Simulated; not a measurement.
## Zr7S16 (charge −4): nudged elastic band (part 1 of 3)

System: Zr7S16 (defect cell, 23 atoms in the cell, total charge −4).
Method: DFT PBE+D3(BJ), scalar-relativistic, plane waves, PAW, no spin polarisation.

The structure derives from an entry of the Crystallography Open Database. It belongs to a series of runs on one base structure; here: band between the two ends. Figures and captions count atoms from 1; the log counts them from 0 in places.

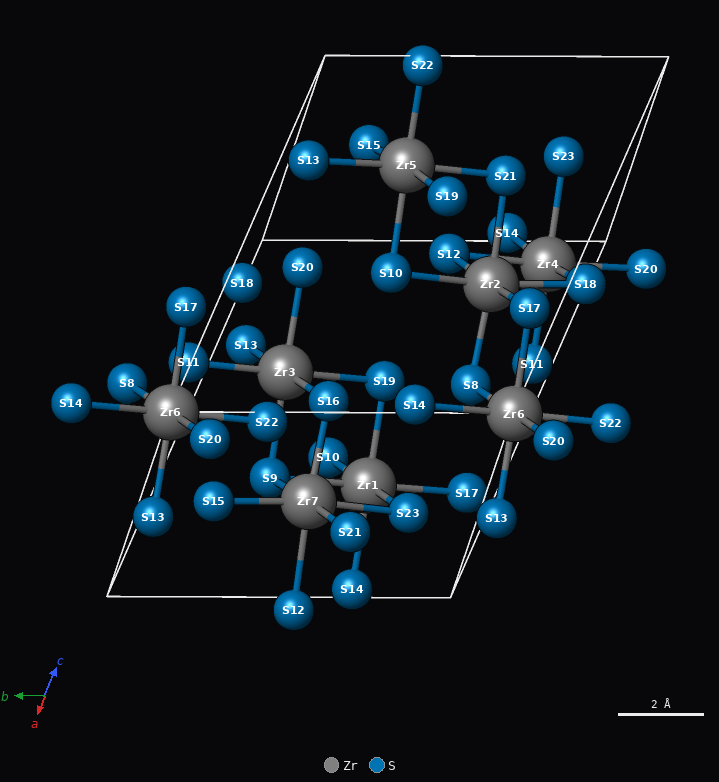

Fig. 1: The input geometry (ball-and-stick view of the cell of the calculation, seen at an oblique angle; bonded neighbours outside the cell are drawn too; atoms are numbered from 1 in the order of the input). Near neighbours in the crystal (not all of them lie inside the picture): Zr has 6 S at 2.44 to 2.65 Å; S has 2 Zr at 2.44 to 2.46 Å; S has 3 Zr at 2.53 to 2.65 Å.

## Key numbers

| quantity | value |
| --- | --- |
| outcome | converged |
| highest image above the start | 2.248 eV |
| highest image above the end | 2.248 eV |
| electrons treated | 184 |
| hardware | 4 threads of Intel Xeon (Granite Rapids), 64 GiB of memory available, shared host |
| wall time | 8.6 min (CPU time 34 min) |
| peak memory | 3.8 GiB |

## Remarks

The order of the saddle point was not checked.

## Input
```yaml
crystal:
  lattice:
    - [-5.4525295546, 3.1480194061, 5.7227454284]
    - [5.4525295546, -3.1480194061, 5.7227454284]
    - [3.6350197031, 6.2960388123, -5.7227454284]
  atoms:
    - { symbol: Zr, position: [0.875, 0.375, 0.25] }
    - { symbol: Zr, position: [0.2572111541, 0.2413863989, 0.4941884682] }
    - { symbol: Zr, position: [0.7369773141, 0.7528020693, 0.4941884682] }
    - { symbol: Zr, position: [0.6193820861, 0.1193820861, 0.7387641721] }
    - { symbol: Zr, position: [0.1306179139, 0.6306179139, 0.7612358279] }
    - { symbol: Zr, position: [0.0130226859, -0.0028020693, 0.0058115318] }
    - { symbol: Zr, position: [0.4927888459, 0.5086136011, 0.0058115318] }
    - { symbol: S, position: [0.3290361088, 0.1765813649, 0.25] }
    - { symbol: S, position: [0.8357893351, 0.6692973847, 0.25] }
    - { symbol: S, position: [0.206719284, 0.5436395276, 0.498885233] }
    - { symbol: S, position: [0.7216899826, 0.0448482892, 0.5123189127] }
    - { symbol: S, position: [0.5859095898, 0.4185890693, 0.7496388187] }
    - { symbol: S, position: [0.0862707711, 0.9189502506, 0.7503611813] }
    - { symbol: S, position: [0.9578340511, 0.2947542946, 0.001114767] }
    - { symbol: S, position: [0.4593710699, 0.7825293765, -0.0123189127] }
    - { symbol: S, position: [0.4209638912, 0.5734186351, 0.25] }
    - { symbol: S, position: [0.9142106649, 0.0807026153, 0.25] }
    - { symbol: S, position: [0.2906289301, 0.9674706235, 0.5123189127] }
    - { symbol: S, position: [0.7921659489, 0.4552457054, 0.498885233] }
    - { symbol: S, position: [0.6637292289, 0.8310497494, 0.7496388187] }
    - { symbol: S, position: [0.1640904102, 0.3314109307, 0.7503611813] }
    - { symbol: S, position: [0.0283100174, 0.7051517108, -0.0123189127] }
    - { symbol: S, position: [0.543280716, 0.2063604724, 0.001114767] }
total_charge: -4
basis:
  ecutwfc: 420
kpoints:
  mp_grid: { grid: [4, 4, 4] }
hamiltonian:
  xc: pbe
  dispersion: d3bj
scf:
  occupations: { method: gaussian, width: 0.05 }
output:
  forces: true
neb:
  images: 1
  f_tol: 0.05
  max_iterations: 60
  order_check: false
  final_atoms:
    - { symbol: Zr, position: [0.8880225879, 0.3721980526, 0.2558115428] }
    - { symbol: Zr, position: [0.3677889549, -0.1163865097, 0.2558115428] }
    - { symbol: Zr, position: [0.75, 0.75, 0.5] }
    - { symbol: Zr, position: [0.6119774121, 0.1278019474, 0.7441884572] }
    - { symbol: Zr, position: [0.1322110451, 0.6163865097, 0.7441884572] }
    - { symbol: Zr, position: [0.0056179984, 0.0056179984, 0.0112359968] }
    - { symbol: Zr, position: [0.4943820016, 0.4943820016, -0.0112359968] }
    - { symbol: S, position: [0.3343712638, 0.1575293084, 0.2376812641] }
    - { symbol: S, position: [0.8328339314, 0.6697541887, 0.2511145678] }
    - { symbol: S, position: [0.2040360579, 0.5515818105, 0.5] }
    - { symbol: S, position: [0.7107897637, 0.0442971913, 0.5] }
    - { symbol: S, position: [0.5966899997, 0.4198480443, 0.7623187359] }
    - { symbol: S, position: [0.0817193636, 0.9186396209, 0.7488854322] }
    - { symbol: S, position: [0.961270989, 0.2939503035, 0.0003613792] }
    - { symbol: S, position: [0.4609096098, 0.7935889243, -0.0003613792] }
    - { symbol: S, position: [0.4182806364, 0.5813603791, 0.2511145678] }
    - { symbol: S, position: [0.9033100003, 0.0801519557, 0.2376812641] }
    - { symbol: S, position: [0.2959639421, 0.9484181895, 0.5] }
    - { symbol: S, position: [0.7892102363, 0.4557028087, 0.5] }
    - { symbol: S, position: [0.6671660686, 0.8302458113, 0.7488854322] }
    - { symbol: S, position: [0.1656287362, 0.3424706916, 0.7623187359] }
    - { symbol: S, position: [0.0390903902, 0.7064110757, 0.0003613792] }
    - { symbol: S, position: [0.538729011, 0.2060496965, -0.0003613792] }
```

Command:
```bash
dft run input.yaml --threads 4 --pin off --max-ram 9216MiB --backend cpu --events-out ev --progress --plain --runs-dir out
```

## Log
```
Warning: neb: disabling space-group detection — the band's intermediate images generally break the endpoint symmetry, so no spatial operation reduces the k-mesh or symmetrises the density, except that a semilocal band can use its path's symmetry ahead of convergence; time reversal is kept, so that k and −k are solved as one point where they differ and the mesh holds both, and exact exchange and, on two spinor components, a DFT+U term hold to it where the run has them: on two components no moment then forms, and a state that bears one, which a typed moment (crystal.atoms[].spin; refused beside efield: under a hybrid functional) reaches, can lie lower, under hf by electronvolts; crystal.symmetry.detect: false (a key that needs symmetry detection or time reversal refuses this as the deck is read) with time_reversal: false beside it drops time reversal too
Engine: dft, x86_64-unknown-linux-gnu
Pseudopotentials: kind: paw
Pseudopotential: Zr, paw, valence charge 12, recommended cutoff 420 eV (normal), Zr.paw
Pseudopotential: S, paw, valence charge 6, recommended cutoff 420 eV (normal), S.paw
Functional definition: PBE
  parameter kappa = 0.804
  parameter beta = 0.06672455060314922
  exchange = pbe_x(kappa = kappa, mu = beta*pi^2/3)
  correlation = pbe_c(beta = beta)
NEB image 0
Crystal: 23 atoms, lattice volume = 523.888 Å³
Basis set: ecut = 420 eV, 10215 PW (Γ), exchange–correlation on 120×120×128 points (8 copies of the dense FFT grid, shifted against one another)
Bands: 115, of which v1, the nominal top of the filled ones, is band 92 counted from 1 (91 counted from 0)
Symmetry: 1 space group operations
k-points: 36 of 64 (time reversal used)
Non-local potential: Zr, projectors of the file, l = 0: 3, l = 1: 2, l = 2: 2, l = 3: 2
Non-local potential: S, projectors of the file, l = 0: 2, l = 1: 2, l = 2: 2
PAW form: soft (Blöchl's): semilocal exchange-correlation on the pseudo side does not see the compensation charge
PAW one-centre angular grid: Zr, 590 points (default); XC on 64 Gauss nodes
PAW one-centre angular grid: S, 110 points (default); XC on 64 Gauss nodes
Initial density: superposition of atomic densities (neutral atoms scaled as one to the charged cell's electrons: chi_scale 0, normalization atom), corrected by the library's trained network
Initial wavefunctions: pseudopotential atomic-orbital guess
Functional: x = pbe(κ = 0.804, μ = 0.2195149727645171), c = pbe(β = 0.06672455060314922)
SCF iter   1: F=—  HF=-43733.650926 eV  |F-HF|=—  |Δ(HF+E_count)|=         —  Δρ=3.23e-2  dr2=1.95e1  ethr=1.77e-3  ⟨swp⟩=6.0  Hψ=16812  notcnv=0  defer=42
preconditioner: auto → Resta (q_TF=auto, 2.292 Å⁻¹)  ε∞=6.1  [insulator: Δε(μ)=1.533 eV  Ē_g=8.120 eV  σ=0.050 eV  W_gap=1.00  n_scr=120 (ndim 8)  ℏωp=18.4 eV  f_vac=0.013  D(μ)=0.00/eV (n_scr^D=0)  ε∞_Penn≈6.1]
SCF iter   2: F=—  HF=-43729.462600 eV  |F-HF|=—  |Δ(HF+E_count)|=    4.19e0  Δρ=8.38e-3  dr2=8.61e-1  ethr=1.77e-3  ⟨swp⟩=3.0  Hψ=8326  notcnv=0  defer=589
SCF iter   3: F=—  HF=-43729.248780 eV  |F-HF|=—  |Δ(HF+E_count)|=   2.14e-1  Δρ=3.85e-3  dr2=1.49e-1  ethr=4.68e-4  ⟨swp⟩=2.0  Hψ=5345  notcnv=0  defer=589
SCF iter   4: F=—  HF=-43729.213134 eV  |F-HF|=—  |Δ(HF+E_count)|=   3.56e-2  Δρ=7.52e-4  dr2=7.29e-3  ethr=8.12e-5  ⟨swp⟩=2.0  Hψ=6094  notcnv=0  defer=589
SCF iter   5: F=—  HF=-43729.215064 eV  |F-HF|=—  |Δ(HF+E_count)|=   1.93e-3  Δρ=3.35e-4  dr2=1.37e-3  ethr=3.96e-6  ⟨swp⟩=2.0  Hψ=5279  notcnv=0  defer=589
SCF iter   6: F=—  HF=-43729.215426 eV  |F-HF|=—  |Δ(HF+E_count)|=   3.62e-4  Δρ=1.09e-4  dr2=9.91e-5  ethr=7.47e-7  ⟨swp⟩=2.0  Hψ=5279  notcnv=0  defer=589
SCF iter   7: F=—  HF=-43729.214744 eV  |F-HF|=—  |Δ(HF+E_count)|=   6.82e-4  Δρ=5.60e-5  dr2=4.36e-5  ethr=5.39e-8  ⟨swp⟩=2.0  Hψ=6403  notcnv=0  defer=589
SCF iter   8: F=—  HF=-43729.214751 eV  |F-HF|=—  |Δ(HF+E_count)|=   6.57e-6  Δρ=1.51e-5  dr2=2.35e-6  ethr=2.37e-8  ⟨swp⟩=2.0  Hψ=5464  notcnv=0  defer=589
SCF iter   9: F=—  HF=-43729.214755 eV  |F-HF|=—  |Δ(HF+E_count)|=   4.32e-6  Δρ=6.60e-6  dr2=5.36e-7  ethr=1.28e-9  ⟨swp⟩=2.0  Hψ=5822  notcnv=0  defer=589
SCF iter  10: F=-43729.214755 eV  HF=-43729.214755 eV  |F-HF|=5.14e-9  |Δ(HF+E_count)|=   1.94e-7  Δρ=2.07e-6  dr2=4.76e-8  ethr=5.43e-11  ⟨swp⟩=3.0  Hψ=14188  notcnv=0
SCF 1 converged in 10 iterations: F = -43729.214755 eV  dr2 = 4.76e-8
  greatest PAW one-centre occupation: 0.996 electrons in one spin orbital (limit 2), on the Zr atom at site 5 (counted from 0), in its partial waves of l = 0
NSCF: frozen V_eff on 36 k-points
NEB image 2
SCF iter   1: F=—  HF=-43733.650972 eV  |F-HF|=—  |Δ(HF+E_count)|=         —  Δρ=3.23e-2  dr2=1.95e1  ethr=1.77e-3  ⟨swp⟩=6.0  Hψ=16792  notcnv=0  defer=44
SCF iter   2: F=—  HF=-43729.462666 eV  |F-HF|=—  |Δ(HF+E_count)|=    4.19e0  Δρ=8.38e-3  dr2=8.62e-1  ethr=1.77e-3  ⟨swp⟩=3.0  Hψ=8334  notcnv=0  defer=585
SCF iter   3: F=—  HF=-43729.248818 eV  |F-HF|=—  |Δ(HF+E_count)|=   2.14e-1  Δρ=3.85e-3  dr2=1.49e-1  ethr=4.68e-4  ⟨swp⟩=2.0  Hψ=5348  notcnv=0  defer=585
SCF iter   4: F=—  HF=-43729.213189 eV  |F-HF|=—  |Δ(HF+E_count)|=   3.56e-2  Δρ=7.52e-4  dr2=7.30e-3  ethr=8.12e-5  ⟨swp⟩=2.0  Hψ=6102  notcnv=0  defer=585
SCF iter   5: F=—  HF=-43729.215120 eV  |F-HF|=—  |Δ(HF+E_count)|=   1.93e-3  Δρ=3.35e-4  dr2=1.37e-3  ethr=3.97e-6  ⟨swp⟩=2.0  Hψ=5283  notcnv=0  defer=585
SCF iter   6: F=—  HF=-43729.215482 eV  |F-HF|=—  |Δ(HF+E_count)|=   3.62e-4  Δρ=1.09e-4  dr2=9.88e-5  ethr=7.46e-7  ⟨swp⟩=2.0  Hψ=5283  notcnv=0  defer=585
SCF iter   7: F=—  HF=-43729.214744 eV  |F-HF|=—  |Δ(HF+E_count)|=   7.37e-4  Δρ=5.61e-5  dr2=4.37e-5  ethr=5.37e-8  ⟨swp⟩=2.0  Hψ=6403  notcnv=0  defer=585
SCF iter   8: F=—  HF=-43729.214751 eV  |F-HF|=—  |Δ(HF+E_count)|=   6.54e-6  Δρ=1.51e-5  dr2=2.36e-6  ethr=2.38e-8  ⟨swp⟩=2.0  Hψ=5468  notcnv=0  defer=585
SCF iter   9: F=—  HF=-43729.214755 eV  |F-HF|=—  |Δ(HF+E_count)|=   4.33e-6  Δρ=6.60e-6  dr2=5.37e-7  ethr=1.28e-9  ⟨swp⟩=2.0  Hψ=5797  notcnv=0  defer=585
SCF iter  10: F=-43729.214755 eV  HF=-43729.214755 eV  |F-HF|=5.17e-9  |Δ(HF+E_count)|=   1.98e-7  Δρ=2.08e-6  dr2=4.78e-8  ethr=5.43e-11  ⟨swp⟩=3.0  Hψ=14157  notcnv=0
SCF 2 converged in 10 iterations: F = -43729.214755 eV  dr2 = 4.78e-8
  greatest PAW one-centre occupation: 0.996 electrons in one spin orbital (limit 2), on the Zr atom at site 3 (counted from 0), in its partial waves of l = 0
NSCF: frozen V_eff on 36 k-points
NEB end point (image 0): max|allowed force component| = 1.870e-2 eV/Å (the criterion of neb.relax_end_points is 1.000e-2)
NEB end point (image 2): max|allowed force component| = 1.870e-2 eV/Å (the criterion of neb.relax_end_points is 1.000e-2)
NEB image 1
SCF iter   1: F=—  HF=-43720.671277 eV  |F-HF|=—  |Δ(HF+E_count)|=         —  Δρ=3.36e-2  dr2=1.99e1  ethr=1.77e-3  ⟨swp⟩=6.0  Hψ=17019  notcnv=0  defer=48
preconditioner: auto → Resta (q_TF=auto, 2.292 Å⁻¹)  ε∞=6.3  [insulator: Δε(μ)=0.339 eV  Ē_g=7.982 eV  σ=0.050 eV  W_gap=1.00  n_scr=120 (ndim 8)  ℏωp=18.4 eV  f_vac=0.009  D(μ)=0.00/eV (n_scr^D=0)  ε∞_Penn≈6.3]
SCF iter   2: F=—  HF=-43716.342245 eV  |F-HF|=—  |Δ(HF+E_count)|=    4.33e0  Δρ=9.22e-3  dr2=9.30e-1  ethr=1.77e-3  ⟨swp⟩=3.0  Hψ=8584  notcnv=0  defer=586
SCF iter   3: F=—  HF=-43716.114265 eV  |F-HF|=—  |Δ(HF+E_count)|=   2.28e-1  Δρ=4.78e-3  dr2=1.92e-1  ethr=5.05e-4  ⟨swp⟩=2.8  Hψ=5800  notcnv=0  defer=583
SCF iter   4: F=—  HF=-43716.073159 eV  |F-HF|=—  |Δ(HF+E_count)|=   4.11e-2  Δρ=9.17e-4  dr2=1.22e-2  ethr=1.04e-4  ⟨swp⟩=2.3  Hψ=7042  notcnv=0  defer=572
SCF iter   5: F=—  HF=-43716.073900 eV  |F-HF|=—  |Δ(HF+E_count)|=   7.41e-4  Δρ=3.48e-4  dr2=1.02e-3  ethr=6.65e-6  ⟨swp⟩=2.0  Hψ=5333  notcnv=0  defer=572
SCF iter   6: F=—  HF=-43716.074271 eV  |F-HF|=—  |Δ(HF+E_count)|=   3.72e-4  Δρ=1.11e-4  dr2=1.07e-4  ethr=5.52e-7  ⟨swp⟩=2.1  Hψ=6009  notcnv=0  defer=567
SCF iter   7: F=—  HF=-43716.074345 eV  |F-HF|=—  |Δ(HF+E_count)|=   7.38e-5  Δρ=1.95e-5  dr2=3.33e-6  ethr=5.83e-8  ⟨swp⟩=2.0  Hψ=5444  notcnv=0  defer=567
SCF iter   8: F=—  HF=-43716.073525 eV  |F-HF|=—  |Δ(HF+E_count)|=   8.21e-4  Δρ=5.67e-6  dr2=2.58e-7  ethr=1.81e-9  ⟨swp⟩=2.0  Hψ=6215  notcnv=0  defer=567
SCF iter   9: F=-43716.073525 eV  HF=-43716.073525 eV  |F-HF|=1.07e-8  |Δ(HF+E_count)|=   4.52e-7  Δρ=1.45e-6  dr2=1.62e-8  ethr=5.43e-11  ⟨swp⟩=4.0  Hψ=13221  notcnv=0
SCF 3 converged in 9 iterations: F = -43716.073525 eV  dr2 = 1.62e-8
  greatest PAW one-centre occupation: 0.996 electrons in one spin orbital (limit 2), on the Zr atom at site 1 (counted from 0), in its partial waves of l = 0
NEB iter   1: max|band force component| = 1.779e1 eV/Å  barrier→ = 13.1412 eV  barrier← = 13.1412 eV  Δτ_max = 0.1993 Å  (29 SCF iters)
NEB image 1
Initial density: handed on by an earlier stage of this run
Initial wavefunctions: those handed on with the density
iter 1 solved again at ethr=6.71e-4 eV; its pass at ethr=3.10e-3 eV (dr2=1.23e0 eV) is discarded
SCF iter   1: F=—  HF=-43723.657393 eV  |F-HF|=—  |Δ(HF+E_count)|=         —  Δρ=1.42e-2  dr2=1.23e0  ethr=6.71e-4  ⟨swp⟩=4.1  Hψ=21327  notcnv=0
preconditioner: auto → Resta (q_TF=auto, 2.292 Å⁻¹)  ε∞=7.1  [insulator: Δε(μ)=0.657 eV  Ē_g=7.404 eV  σ=0.050 eV  W_gap=1.00  n_scr=120 (ndim 8)  ℏωp=18.4 eV  f_vac=0.006  D(μ)=0.00/eV (n_scr^D=0)  ε∞_Penn≈7.1]
SCF iter   2: F=—  HF=-43723.391260 eV  |F-HF|=—  |Δ(HF+E_count)|=   2.66e-1  Δρ=6.71e-3  dr2=2.08e-1  ethr=6.69e-4  ⟨swp⟩=3.1  Hψ=7292  notcnv=0
SCF iter   3: F=—  HF=-43723.354050 eV  |F-HF|=—  |Δ(HF+E_count)|=   3.72e-2  Δρ=1.98e-3  dr2=2.11e-2  ethr=1.13e-4  ⟨swp⟩=2.1  Hψ=8031  notcnv=0  defer=12
SCF iter   4: F=—  HF=-43723.353696 eV  |F-HF|=—  |Δ(HF+E_count)|=   3.53e-4  Δρ=5.07e-4  dr2=2.41e-3  ethr=1.15e-5  ⟨swp⟩=2.0  Hψ=6103  notcnv=0  defer=12
SCF iter   5: F=—  HF=-43723.353990 eV  |F-HF|=—  |Δ(HF+E_count)|=   2.93e-4  Δρ=1.97e-4  dr2=4.73e-4  ethr=1.31e-6  ⟨swp⟩=2.0  Hψ=5842  notcnv=0  defer=12
SCF iter   6: F=—  HF=-43723.354015 eV  |F-HF|=—  |Δ(HF+E_count)|=   2.52e-5  Δρ=7.34e-5  dr2=5.58e-5  ethr=2.57e-7  ⟨swp⟩=2.0  Hψ=5878  notcnv=0  defer=12
SCF iter   7: F=—  HF=-43723.353180 eV  |F-HF|=—  |Δ(HF+E_count)|=   8.35e-4  Δρ=2.29e-5  dr2=5.64e-6  ethr=3.03e-8  ⟨swp⟩=2.0  Hψ=6202  notcnv=0  defer=12
SCF iter   8: F=—  HF=-43723.353182 eV  |F-HF|=—  |Δ(HF+E_count)|=   2.55e-6  Δρ=8.29e-6  dr2=7.71e-7  ethr=3.07e-9  ⟨swp⟩=2.0  Hψ=5841  notcnv=0  defer=12
SCF iter   9: F=—  HF=-43723.353183 eV  |F-HF|=—  |Δ(HF+E_count)|=   3.34e-7  Δρ=3.23e-6  dr2=1.42e-7  ethr=4.19e-10  ⟨swp⟩=2.0  Hψ=5845  notcnv=0  defer=12
SCF iter  10: F=-43723.353183 eV  HF=-43723.353183 eV  |F-HF|=2.87e-9  |Δ(HF+E_count)|=   3.09e-8  Δρ=1.46e-6  dr2=2.38e-8  ethr=5.43e-11  ⟨swp⟩=4.0  Hψ=12627  notcnv=0
SCF 4 converged in 10 iterations: F = -43723.353183 eV  dr2 = 2.38e-8
NEB iter   2: max|band force component| = 8.824e0 eV/Å  barrier→ = 5.8616 eV  barrier← = 5.8616 eV  Δτ_max = 0.1977 Å  (10 SCF iters)
[... from here on the SCF iterations and repeated set-up lines of each step are left out, up to the last step ...]
NEB image 1
SCF 5 converged in 9 iterations: F = -43725.940833 eV  dr2 = 5.41e-8
NEB iter   3: max|band force component| = 3.160e0 eV/Å  barrier→ = 3.2739 eV  barrier← = 3.2739 eV  Δτ_max = 0.1993 Å  (9 SCF iters)
NEB image 1
SCF 6 converged in 9 iterations: F = -43726.619250 eV  dr2 = 1.76e-8
NEB iter   4: max|band force component| = 1.317e0 eV/Å  barrier→ = 2.5955 eV  barrier← = 2.5955 eV  Δτ_max = 0.2000 Å  (9 SCF iters)
NEB image 1
SCF 7 converged in 8 iterations: F = -43726.284656 eV  dr2 = 2.13e-8
NEB iter   5: max|band force component| = 1.245e0 eV/Å  barrier→ = 2.9301 eV  barrier← = 2.9301 eV  Δτ_max = 0.1001 Å  (8 SCF iters)
NEB image 1
SCF 8 converged in 7 iterations: F = -43726.801511 eV  dr2 = 2.12e-8
NEB iter   6: max|band force component| = 5.886e-1 eV/Å  barrier→ = 2.4132 eV  barrier← = 2.4132 eV  Δτ_max = 0.1219 Å  (7 SCF iters)
NEB image 1
SCF 9 converged in 7 iterations: F = -43726.863633 eV  dr2 = 2.32e-8
NEB iter   7: max|band force component| = 7.537e-1 eV/Å  barrier→ = 2.3511 eV  barrier← = 2.3511 eV  Δτ_max = 0.0604 Å  (7 SCF iters)
NEB image 1
SCF 10 converged in 8 iterations: F = -43726.920471 eV  dr2 = 2.49e-8
NEB iter   8: max|band force component| = 2.266e-1 eV/Å  barrier→ = 2.2943 eV  barrier← = 2.2943 eV  CI = image 1  Δτ_max = 0.0404 Å  (8 SCF iters)
NEB image 1
SCF 11 converged in 7 iterations: F = -43726.934170 eV  dr2 = 4.35e-8
NEB iter   9: max|band force component| = 1.560e-1 eV/Å  barrier→ = 2.2806 eV  barrier← = 2.2806 eV  CI = image 1  Δτ_max = 0.1047 Å  (7 SCF iters)
NEB image 1
SCF 12 converged in 8 iterations: F = -43726.941110 eV  dr2 = 3.70e-8
NEB iter  10: max|band force component| = 1.949e-1 eV/Å  barrier→ = 2.2736 eV  barrier← = 2.2736 eV  CI = image 1  Δτ_max = 0.0526 Å  (8 SCF iters)
NEB image 1
SCF 13 converged in 8 iterations: F = -43726.942416 eV  dr2 = 1.48e-8
NEB iter  11: max|band force component| = 2.470e-1 eV/Å  barrier→ = 2.2723 eV  barrier← = 2.2723 eV  CI = image 1  Δτ_max = 0.0527 Å  (8 SCF iters)
NEB image 1
SCF 14 converged in 7 iterations: F = -43726.955263 eV  dr2 = 7.39e-8
NEB iter  12: max|band force component| = 1.367e-1 eV/Å  barrier→ = 2.2595 eV  barrier← = 2.2595 eV  CI = image 1  Δτ_max = 0.0240 Å  (7 SCF iters)
NEB image 1
SCF 15 converged in 7 iterations: F = -43726.958846 eV  dr2 = 1.82e-8
NEB iter  13: max|band force component| = 7.228e-2 eV/Å  barrier→ = 2.2559 eV  barrier← = 2.2559 eV  CI = image 1  Δτ_max = 0.0228 Å  (7 SCF iters)
NEB image 1
SCF 16 converged in 6 iterations: F = -43726.961660 eV  dr2 = 8.05e-8
NEB iter  14: max|band force component| = 4.586e-2 eV/Å  barrier→ = 2.2531 eV  barrier← = 2.2531 eV  CI = image 1  Δτ_max = 0.0167 Å  (6 SCF iters)
NEB image 1
SCF 17 converged in 6 iterations: F = -43726.963481 eV  dr2 = 4.88e-8
NEB iter  15: max|band force component| = 2.772e-2 eV/Å  barrier→ = 2.2513 eV  barrier← = 2.2513 eV  CI = image 1  Δτ_max = 0.0141 Å  (6 SCF iters)
NEB image 1
SCF 18 converged in 6 iterations: F = -43726.964605 eV  dr2 = 3.75e-8
NEB iter  16: max|band force component| = 2.565e-2 eV/Å  barrier→ = 2.2502 eV  barrier← = 2.2502 eV  CI = image 1  Δτ_max = 0.0141 Å  (6 SCF iters)
NEB image 1
SCF 19 converged in 6 iterations: F = -43726.965428 eV  dr2 = 2.17e-8
NEB iter  17: max|band force component| = 2.687e-2 eV/Å  barrier→ = 2.2493 eV  barrier← = 2.2493 eV  CI = image 1  Δτ_max = 0.0175 Å  (6 SCF iters)
NEB image 1
SCF 20 converged in 6 iterations: F = -43726.966070 eV  dr2 = 3.64e-8
```
